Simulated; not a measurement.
# Calculations on EuAl2Si2

### Relaxation

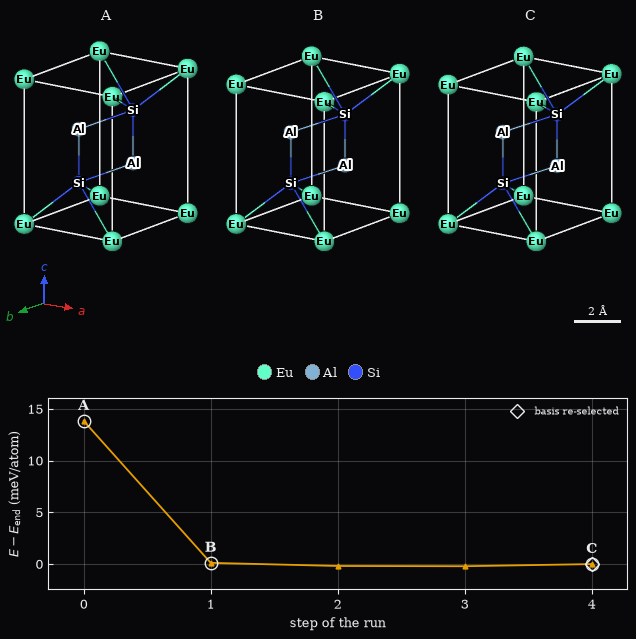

Frames of a relaxation of a crystal of EuAl$_{2}$Si$_{2}$ (set up in P-3m1), marked on the history of the run. A ball-and-stick model of the cell of the calculation, seen from a free direction.

These are results of DFT PBE, scalar-relativistic, plane waves, PAW, not measurements. (plane-wave cutoff 420 eV; k-point mesh 9 × 9 × 4; occupations gaussian; smearing width 0.05 eV; collinear spin; cell and atoms relaxed; force threshold 0.005 eV/Å; at most 80 steps)

What happens along the run?

Answer. After 3 accepted moves (4 points after the start) the energy has fallen by 13.8 meV per atom. The largest force component goes from 0.42 to 0.0036 eV/Å. The pressure goes from −2.37 to −0.03 GPa. At 1 point the geometry stayed and the basis and grid were re-selected for the new cell (energy shift of 0.2 meV per atom at most each time). The largest moves relative to the cell, 0.028 Å, are those of Al atoms. Largest moves by element: Al 0.028 Å, Si 0.024 Å. Eu stays in place. Cell: a = b unchanged at 4.195 Å, c 7.283 → 7.013 Å (−3.7 %). Volume −3.7 %. Some distances before and after: Al–Si 2.681 → 2.586 Å, Eu–Si 3.082 → 3.053 Å, Al–Si 2.548 → 2.524 Å. The space group stays P-3m1 (No. 164). From step 0 to 1: Si atoms move most (0.03 Å), volume −3.6 %, energy −13.7 meV per atom. From step 1 to 4: volume −0.1 %, energy −0.1 meV per atom.

| step | E − E(0), meV/atom | largest force component, eV/Å | pressure, GPa | volume, Å³/atom | note |
| --- | --- | --- | --- | --- | --- |
| 0 | 0.00 | 0.4233 | -2.37 | 22.198 |  |
| 1 | -13.72 | 0.0898 | -0.01 | 21.406 |  |
| 2 | -14.03 | 0.0337 | 0.00 | 21.352 |  |
| 3 | -14.05 | 0.0036 | -0.02 | 21.375 |  |
| 4 | -13.84 | 0.0036 | -0.03 | 21.375 | same geometry, new basis |

Limits of the set-up: 4f states are treated without a Hubbard U.

### Relaxation

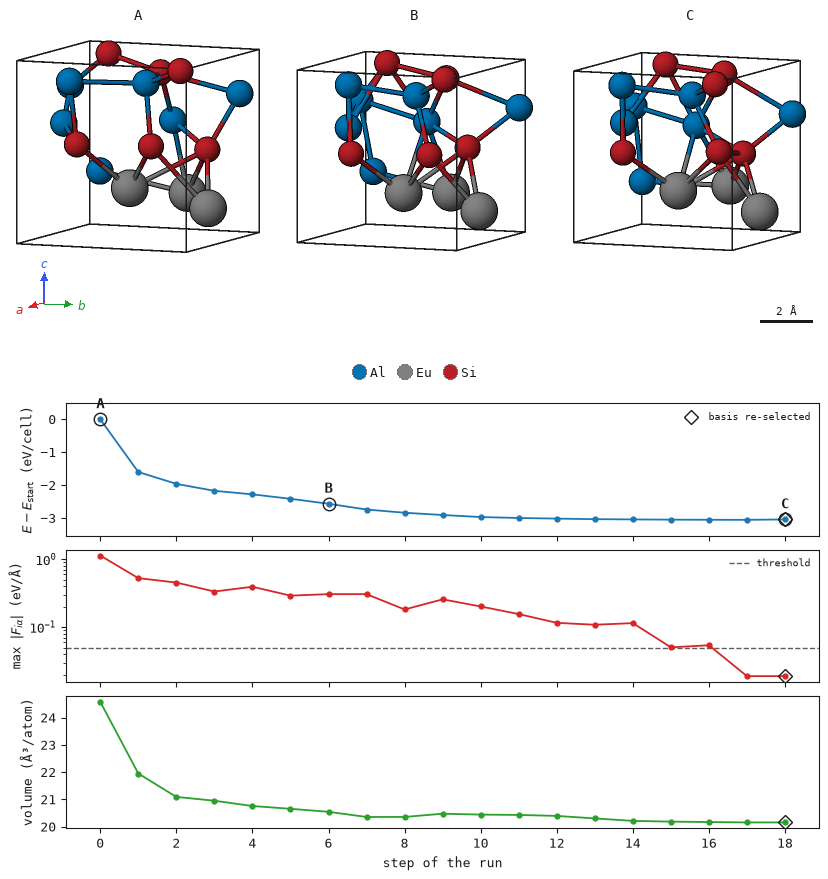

Frames of a relaxation of an amorphous cell of composition EuAl₂Si₂ (coarse preliminary run), marked on the history of the run. A ball-and-stick model of the cell of the calculation, seen slightly off an axis.

All numbers below come from an electronic-structure code, DFT PBE, scalar-relativistic, plane waves, PAW.

The input:
```yaml
crystal:
  lattice:
    - [7.170744778, 0.0, 0.0]
    - [0.0, 7.170744778, 0.0]
    - [0.0, 0.0, 7.170744778]
  atoms:
    - { symbol: Al, position: [0.7527338714, 0.65560784, 0.8804818071] }
    - { symbol: Al, position: [0.2554209802, 0.9957686643, 0.7864537649] }
    - { symbol: Al, position: [0.60034817, 0.1051446525, 0.6210972199] }
    - { symbol: Al, position: [0.182865248, 0.138179566, 0.3159544503] }
    - { symbol: Al, position: [0.9569372792, 0.2923054318, 0.8956431015] }
    - { symbol: Al, position: [0.1826908414, 0.5690768034, 0.6137928447] }
    - { symbol: Eu, position: [0.5800510529, 0.4860157853, 0.2808412956], spin: 7.34 }
    - { symbol: Eu, position: [0.6028669518, 0.9578351085, 0.1953362055], spin: 7.34 }
    - { symbol: Eu, position: [0.0728871752, 0.6091837404, 0.2059585226], spin: 7.34 }
    - { symbol: Si, position: [0.8281323165, 0.7175110971, 0.5469228061] }
    - { symbol: Si, position: [0.3672457924, 0.2695933559, 0.9839070032] }
    - { symbol: Si, position: [0.9028002205, 0.311945943, 0.5466115266] }
    - { symbol: Si, position: [0.3815025324, 0.8583217287, 0.4875419266] }
    - { symbol: Si, position: [0.9703638381, 0.9523028936, 0.9840483403] }
    - { symbol: Si, position: [0.405777437, 0.5936555976, 0.9000801789] }
basis:
  ecutwfc: 420
kpoints:
  mp_grid: { grid: [1, 1, 1] }
hamiltonian:
  xc: pbe
scf:
  occupations: { method: gaussian, width: 0.05 }
  lower_state_search: "off"
output:
  forces: true
  stress: true
  eigenvalues: true
  populations: true
  hubbard: { sites: [{ species: Eu, l: f }] }
magnetization:
  spin_polarized: true
relax:
  adjacent_minimum: "off"
  f_tol: 0.05
  max_steps: 45
  cell: { stress_tol: 0.3, fix: [shape] }
```

Run as
```bash
dft run input.yaml --threads 8 --pin off --max-ram 14336MiB --backend cpu --events-out ev --progress --plain --runs-dir out
```

> What happens along the run?

The largest move relative to the cell is that of Al6, 0.95 Å roughly along [1 −1 0]. By element the largest moves are Al 0.95 Å, Si 0.77 Å, Eu 0.51 Å. The drawn cell changes as follows: a = b = c 7.171 → 6.712 Å (−6.4 %); the volume changes by −18.0 %. Some distances before and after: Al2–Al6 4.325 → 2.940 Å, Al6–Si10 2.798 → 4.161 Å, Si14–Si15 4.090 → 2.830 Å, Al2–Si12 3.807 → 2.714 Å. New bonds form, among them: Al5–Eu8 (4.10 → 3.03 Å). Bond angles that change, for instance: Al1–Si15–Al6 124.8° → 86.4°, Al6–Si15–Eu7 157.4° → 120.1°, Al2–Si14–Eu8 170.8° → 134.6°. The energy falls by 3.038 eV per cell of the calculation in 17 accepted moves (18 points after the start). Largest force component: 1.1 eV/Å at the start, 0.019 eV/Å at the end. Pressure: −5.84 GPa at the start and −0.05 GPa at the end. At 1 point the geometry stayed and the basis and grid were re-selected for the new cell (energy shift of 11.8 meV per cell of the calculation at most each time). From step 0 to 6: Al5 moves most (0.73 Å), volume −16.4 %, energy −2.563 eV per cell of the calculation. From step 6 to 18: Al4 moves most (0.69 Å), volume −1.9 %, energy −0.475 eV per cell of the calculation.

| step | E − E(0), meV/atom | largest force component, eV/Å | pressure, GPa | volume, Å³/atom | note |
| --- | --- | --- | --- | --- | --- |
| 0 | 0.00 | 1.1384 | -5.84 | 24.581 |  |
| 1 | -106.59 | 0.5281 | -1.39 | 21.952 |  |
| 2 | -130.59 | 0.4547 | 0.56 | 21.094 |  |
| 3 | -144.69 | 0.3351 | 0.33 | 20.955 |  |
| 4 | -151.83 | 0.3943 | 0.12 | 20.761 |  |
| 5 | -160.77 | 0.2917 | -0.23 | 20.659 |  |
| 6 | -170.86 | 0.3067 | -0.26 | 20.548 |  |
| 7 | -182.49 | 0.3067 | 0.20 | 20.359 |  |
| 8 | -189.01 | 0.1822 | 0.33 | 20.360 |  |
| 9 | -193.58 | 0.2572 | 0.15 | 20.479 |  |
| 10 | -197.73 | 0.2017 | -0.15 | 20.446 |  |
| 11 | -199.60 | 0.1559 | 0.02 | 20.434 |  |
| 12 | -200.88 | 0.1157 | 0.01 | 20.398 |  |
| 13 | -201.99 | 0.1085 | 0.03 | 20.306 |  |
| 14 | -202.52 | 0.1146 | -0.08 | 20.216 |  |
| 15 | -202.99 | 0.0504 | 0.01 | 20.188 |  |
| 16 | -203.23 | 0.0540 | 0.05 | 20.174 |  |
| 17 | -203.35 | 0.0189 | -0.01 | 20.159 |  |
| 18 | -202.56 | 0.0189 | -0.05 | 20.159 | same geometry, new basis |

Limits of the set-up: the periodic images lie only 7.2 Å apart, so the values are limited by the cell's size; 4f states are treated without a Hubbard U.

### Dynamics

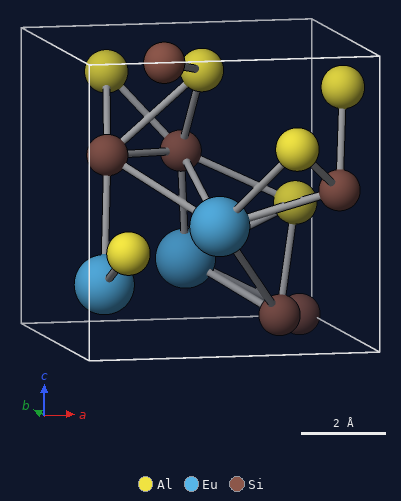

Starting frame of a dynamics run of an amorphous cell of composition EuAl₂Si₂ (15 atoms in the cell). A ball-and-stick model of the simulation cell, seen slightly off an axis. Bonds to atoms that aren't drawn are left out.

The calculation used an electronic-structure code, DFT PBE, scalar-relativistic, plane waves, PAW.

Input file:
```yaml
crystal:
  lattice:
    - [7.170744778, 0.0, 0.0]
    - [0.0, 7.170744778, 0.0]
    - [0.0, 0.0, 7.170744778]
  atoms:
    - { symbol: Al, position: [0.8607670739, 0.6602452251, 0.4219100099] }
    - { symbol: Al, position: [0.2451994952, 0.8099225645, 0.8643019926] }
    - { symbol: Al, position: [0.7190361894, 1.0241272319, 0.6853313222] }
    - { symbol: Al, position: [0.1333914439, 0.0066028009, 0.3531345876] }
    - { symbol: Al, position: [0.9461505339, 0.3258653142, 0.8518032909] }
    - { symbol: Al, position: [0.4995733513, 0.4916009577, 0.901444578] }
    - { symbol: Eu, position: [0.5238164398, 0.3313088213, 0.3919645849], spin: 7.34 }
    - { symbol: Eu, position: [0.5381282028, 0.8957757107, 0.2132513494], spin: 7.34 }
    - { symbol: Eu, position: [0.1594502434, 0.4728929986, 0.1885717651], spin: 7.34 }
    - { symbol: Si, position: [0.1849979383, 0.5383758758, 0.6172872048] }
    - { symbol: Si, position: [0.2906205791, 0.1523636713, 0.9751199096] }
    - { symbol: Si, position: [0.9223829888, 0.2732858386, 0.5104738926] }
    - { symbol: Si, position: [0.4859426891, 0.7442363611, 0.5975864618] }
    - { symbol: Si, position: [0.9465800569, -0.0357021492, 0.003609388] }
    - { symbol: Si, position: [0.8017796168, 0.6396543375, 1.0458040597] }
basis:
  ecutwfc: 420
kpoints:
  mp_grid: { grid: [1, 1, 1] }
hamiltonian:
  xc: pbe
scf:
  occupations: { method: gaussian, width: 0.1 }
  lower_state_search: "off"
  convergence: { dr2_threshold: 1.0e-06 }
output:
  forces: true
  stress: true
  eigenvalues: true
  populations: true
magnetization:
  spin_polarized: true
md:
  timestep: 3.0
  n_steps: 240
  ensemble: nvt_langevin
  friction: 0.04
  temperature: 2400
  initial_velocities: maxwell_boltzmann
  seed: 156915
```

Launched with:
```bash
dft run input.yaml --threads 8 --pin off --max-ram 14336MiB --backend cpu --events-out ev --progress --plain --runs-dir out
```

Predict how the run goes.

Answer. Over the second half the temperature averages 2484 K (spread ±458 K). The potential energy in the second half lies on average 173 meV per atom above the first frame. The mean pressure there is −1.7 GPa. Root-mean-square distances from the starting positions over the second half, with the common drift of all atoms taken out: Al 1.25 Å, Si 1.05 Å, Eu 0.80 Å. That is a large part of the typical shortest distance between atoms in the first frame, about 2.6 Å and still growing: the atoms leave their places as in a liquid. Bond changes: 2 Si–Si bonds form between 204 fs and 438 fs; 4 Si–Si bonds break between 321 fs and 705 fs; one Si–Si contact opens and closes in turn.

Along the run (each row but the first and the last is the mean over the interval that it begins):

```csv
time (fs),potential energy (meV/atom),T (K),p (GPa)
0.0,0.0,2240,-4.7
120.0,253.7,2293,-1.7
240.0,126.9,2820,-3.0
360.0,233.4,2721,-0.5
480.0,158.3,2306,-1.9
600.0,130.2,2433,-2.6
720.0,101.7,2179,-2.7
```

The paths of the atoms:

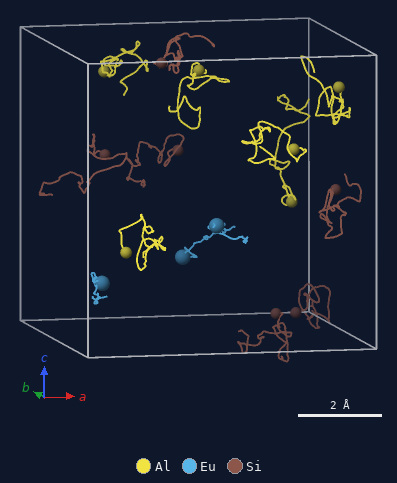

Limits of the set-up: the periodic images lie only 7.2 Å apart, so the values are limited by the cell's size; 4f states are treated without a Hubbard U.

Cost: 5.6 min on 8 threads of Arm Neoverse V1, on a shared host, peak memory 0.57 GiB.
